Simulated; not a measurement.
# A series of single points on Ge

System: Ge (Cmmm, 1 atom in the cell).
Method: DFT r2SCAN, scalar-relativistic, plane waves, PAW, no spin polarisation.

The 6 runs differ only in the geometry, by a strain of the cell at fixed fractional positions. Against run 4, the strain is εyy = η. The structure derives from a Materials Project entry.

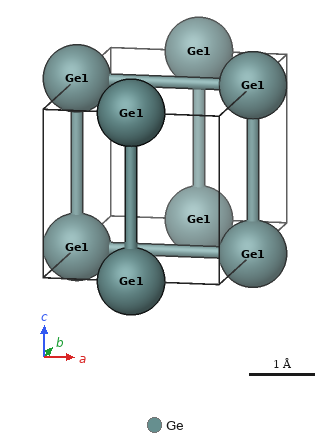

Figure 1. The structure of run 4 (ball-and-stick view of the cell 2 times as large as that of the calculation, set on its symmetry axes, seen slightly off an axis; atoms are numbered from 1 in the order of the input). An atom can appear more than once, as a periodic image.

## Input of run 4
```yaml
crystal:
  lattice:
    - [1.3867709386, -2.5887460365, 0.0]
    - [1.3867709386, 2.5887460365, 0.0]
    - [0.0, 0.0, 2.6462165275]
  atoms:
    - { symbol: Ge, position: [0.5, 0.5, 0.0] }
basis:
  ecutwfc: 500
kpoints:
  mp_grid: { grid: [24, 24, 22] }
hamiltonian:
  xc: r2scan
scf:
  occupations: { method: gaussian, width: 0.15 }
output:
  forces: true
  stress: true
  eigenvalues: true
```

Command:
```bash
dft run input.yaml --threads 1 --pin off --max-ram 2560MiB --backend cpu --events-out ev --progress --plain --runs-dir out
```

Run 5 differs from it as follows:
```diff
-    - [1.3867709386, -2.5887460365, 0.0]
-    - [1.3867709386, 2.5887460365, 0.0]
+    - [1.3867709386, -2.6652606977, 0.0]
+    - [1.3867709386, 2.6652606977, 0.0]
```

## Results, with one run withheld

```tsv
run	strain parameter η (%)	free energy per atom, from the lowest run given (meV)	pressure (GPa)
1	−7.3892	16.80	5.23
2	−5.9113	6.19	3.69
3	−4.4335	0.00	2.35
4	0.0000	1.70	−0.96
5	2.9557	?	?
6	4.4335	25.19	−3.33
```

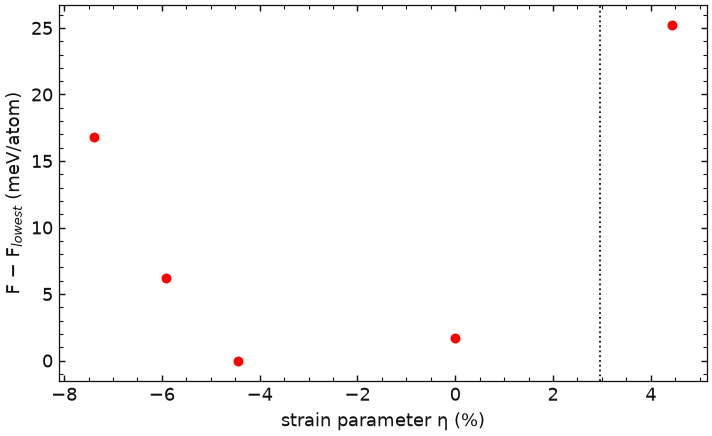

Figure 2. Free energy per atom of the runs given; the dotted line marks run 5.

Fit the runs given and predict run 5.

A cubic polynomial in the coordinate, fitted to the 5 runs given, misses them by at most 0.07 meV per atom. With x = η + 2.6601, it reads F = −2.7248 − 0.12744 x + 0.73605 x² − 0.023031 x³ (meV per atom). At run 5 it gives 15.69 meV per atom, and the run itself gives 15.41. The fit has its minimum at η = −2.5732 %.

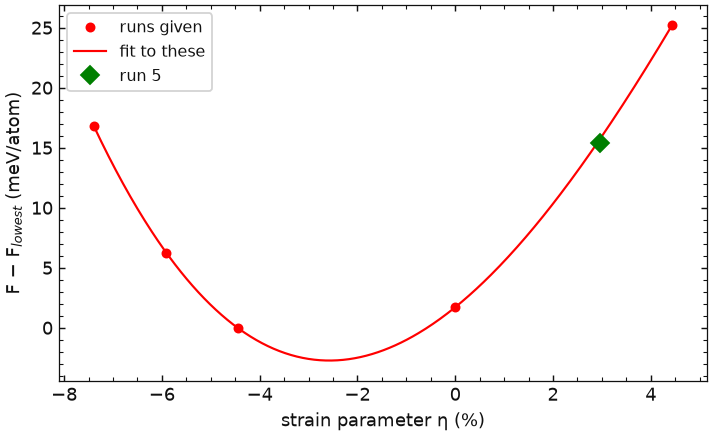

Figure 3. The fit and the withheld run.

## Output, shortened to warnings, some set-up lines, iterations and results (run 5)
```
Basis set: ecut = 500 eV, 481 PW (Γ), exchange–correlation on 96×96×80 points (64 copies of the dense FFT grid, shifted against one another)
Symmetry: 8 space group operations
k-points: 1884 of 12672
Initial density: superposition of atomic densities (neutral atoms: chi_scale 0, normalization atom), corrected by the library's trained network
[...]
SCF iter   1: F=—  HF=-4302.490272 eV  |F-HF|=—  |Δ(HF+E_count)|=         —  Δρ=6.44e-3  dr2=2.68e-3  dr2_τ=5.97e-4  ethr=1.77e-3  ⟨swp⟩=5.1  Hψ=118779  notcnv=0
SCF iter   2: F=—  HF=-4302.500218 eV  |F-HF|=—  |Δ(HF+E_count)|=   9.95e-3  Δρ=2.32e-3  dr2=4.74e-4  dr2_τ=9.81e-6  ethr=1.92e-5  ⟨swp⟩=2.0  Hψ=56281  notcnv=0  defer=239
SCF iter   3: F=—  HF=-4302.500431 eV  |F-HF|=—  |Δ(HF+E_count)|=   2.13e-4  Δρ=1.18e-3  dr2=1.16e-4  dr2_τ=1.98e-6  ethr=3.39e-6  ⟨swp⟩=1.2  Hψ=21343  notcnv=0  defer=239
SCF iter   4: F=—  HF=-4302.500490 eV  |F-HF|=—  |Δ(HF+E_count)|=   5.94e-5  Δρ=3.83e-5  dr2=1.34e-7  dr2_τ=9.33e-9  ethr=8.28e-7  ⟨swp⟩=2.0  Hψ=24299  notcnv=0  defer=239
SCF iter   5: F=—  HF=-4302.500490 eV  |F-HF|=—  |Δ(HF+E_count)|=   3.03e-7  Δρ=4.91e-6  dr2=1.83e-9  dr2_τ=1.04e-10  ethr=9.56e-10  ⟨swp⟩=2.0  Hψ=33834  notcnv=0  defer=239
SCF iter   6: F=-4302.500490 eV  HF=-4302.500490 eV  |F-HF|=1.21e-10  |Δ(HF+E_count)|=   5.45e-9  Δρ=6.57e-7  dr2=8.23e-11  dr2_τ=9.17e-13  ethr=1.31e-11  ⟨swp⟩=1.7  Hψ=65277 …
SCF 1 converged in 6 iterations: F = -4302.500490 eV  dr2 = 8.23e-11
SCF converged after 6 iterations
Free energy (F): -4302.500490 eV
Harris-Foulkes:  -4302.500490 eV  (|F-HF|=1.21e-10)
Internal energy: -4302.495839 eV  (E = F + TS)
E sigma→0 (E₀):  -4302.498165 eV
Entropy (-TS):   -0.004652 eV (-4.652 meV/atom)
Fermi energy:    10.293017 eV
--- Per-component energies (eV) ---
  E_band       = -130.919995
  E_kinetic    = 109.827604
  E_local      = -2190.758576  (includes V_loc(G=0)·N_el)
  E_nonlocal   = 417.469235
  E_hartree    = 958.526315
  E_xc         = -68.794000
  E_vxc        = -67.639539  (∫ρ·V_xc dr)
  E_paw        = -2031.538767  (= ΣΔE_a)
  E_vpaw       = -320.777069  (= ΣTr[D̂ρ^β])
  E_aug_tail   = 0.000015  (compensation charges beyond the density's cutoff)
  E_vtau       = 3.905923  (kinetic-family band-sum trace: ∫τ·v_τ [+ j·A + Jᵃ·Aᵃ] dr)
  E_ewald      = -1496.141899
  E_core_change = -1.085766  (= ΣΔE_core)
  E_smearing   = -0.004652  (= −TS)
  E_closure    = 0.000000  (closes the sum)
  Σ components = -4302.500490   (vs F -4302.500490, Δ=0.00e0)
--- Forces (eV/Å), atoms counted from 1 ---
  atom   1  Ge     0.00000000     0.00000000    -0.00000000
  max |Σ_I F_I| component: 8.41e-30 eV/Å
--- Stress (GPa, compression-positive) ---
       -2.710085      -0.000000       0.000000
       -0.000000      -5.026839      -0.000000
        0.000000      -0.000000      -0.154442
  P = ⅓ Tr σ = -2.6305 GPa (-26.305 kbar)
```

Timing: 6 timed runs behind this (r2SCAN single point) needed 32 to 50 s of wall time each (median 44 s), on one thread of Intel Xeon at 2.7 GHz. The hosts were shared with other jobs. The program was a development build.
